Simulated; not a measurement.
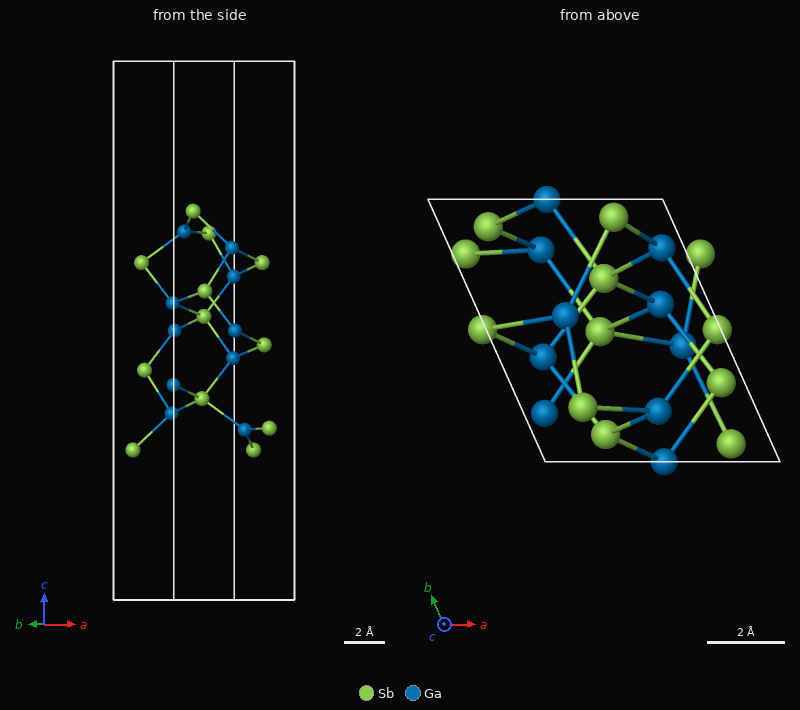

A ball-and-stick picture of a periodic slab, seen from the side and from above. The surface normal points up in side views; the box is the simulation cell.

The cell holds 9 Ga, 10 Sb. The slab was cut from bulk GaSb (F-43m).

> Give the termination of both faces.

The top face ends in Sb, the bottom face in Sb. The two faces are alike.

> Give the thickness from the bottom atom to the top atom.

About 12 Å from the lowest to the highest atom, with about 15 Å of vacuum to the next image.

> Which (hkl) is this?

(2 1 0).

It derives from a structure based on an entry of the Crystallography Open Database, from which, or from its relaxed cell, a slab was cut. The atoms were relaxed in a fixed cell with the program, DFT PBEsol, scalar-relativistic, plane waves, PAW.

Run time: the PBEsol relaxation behind this (19 atoms in its input) took 19 min (wall time) on 4 threads of Arm Neoverse V2, with a peak memory of 4.6 GiB. The host was shared with other jobs. The program was a development build.
